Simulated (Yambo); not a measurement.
System: zincblende CdSe, space group F-43m (No. 216), 2 atoms in the primitive cell; cubic a = 6.141 Å. Starting point: PBEsol, PseudoDojo 0.4.1 SR PBEsol standard, no spin polarisation, no spin-orbit coupling, 4×4×4 k mesh, 1388 eV cutoff, fixed occupations (Yambo 5.3.0). Many-body step: HF with cutoff of exchange and Vxc 102 Ry.

In PBEsol the smallest gap over these k points is 0.42 eV, with direct gaps of 0.42 eV at Γ, 2.98 eV at L and 4.84 eV at X.

**What does HF give?**

Over the k points that were corrected, the smallest gap goes from 0.42 eV in PBEsol (direct at Γ) to 7.65 eV in HF (direct at Γ), a change of +7.23 eV (+1699 %). Counted from the valence top, the lowest empty level moves by +7.23 eV at Γ, +7.65 eV at L and +7.54 eV at X; over the 8 points that were corrected the shifts run from +7.12 to +7.79 eV: a spread of 0.67 eV on a mean of 7.49 eV, so one scissor shift doesn't describe this level. Only two empty levels a point were corrected, so a higher one could drop under them. At W two empty levels change order: the one that is lowest in PBEsol moves by +7.94 eV. The top filled level also moves against the valence top, by −0.25 eV at X.

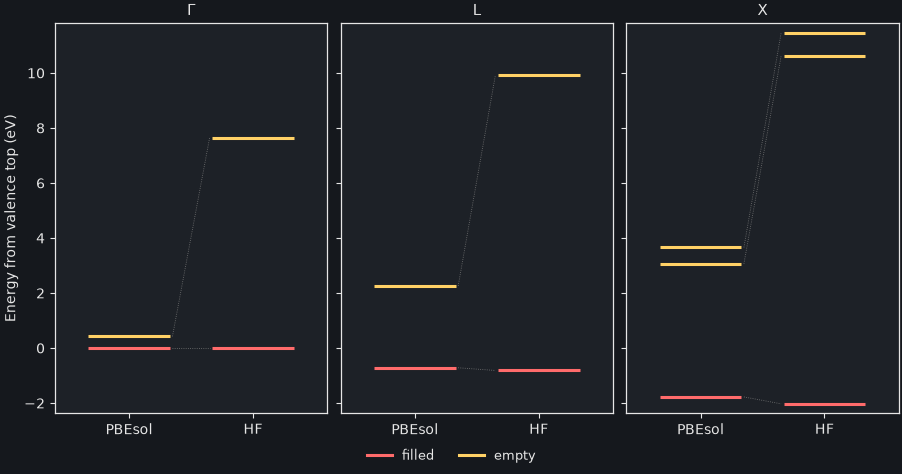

Levels at Γ, L and X in PBEsol and in HF, each set counted from its own valence top. Only the states that were corrected are drawn, so degenerate partners can be missing.

```csv
k point,PBEsol direct gap (eV),HF direct gap (eV)
Γ,0.42,7.65
L,2.98,10.72
X,4.84,12.63
```

Hartree-Fock has no screening and overstates gaps by far. The k mesh is coarse (spacing up to 0.44 Å⁻¹), so the values aren't converged. The potentials hold a filled d shell without the s and p states of that shell, which can shift GW gaps by tenths of an eV, either way. Spin-orbit coupling is left out, which matters for Se. The usual form of CdSe is wurtzite, though both occur.

Time and hardware: the Yambo run behind this (2 atoms in its input) took 13 s (wall time) on one thread of Arm Neoverse V2. The host was shared with other jobs. The ground-state run before it isn't counted.
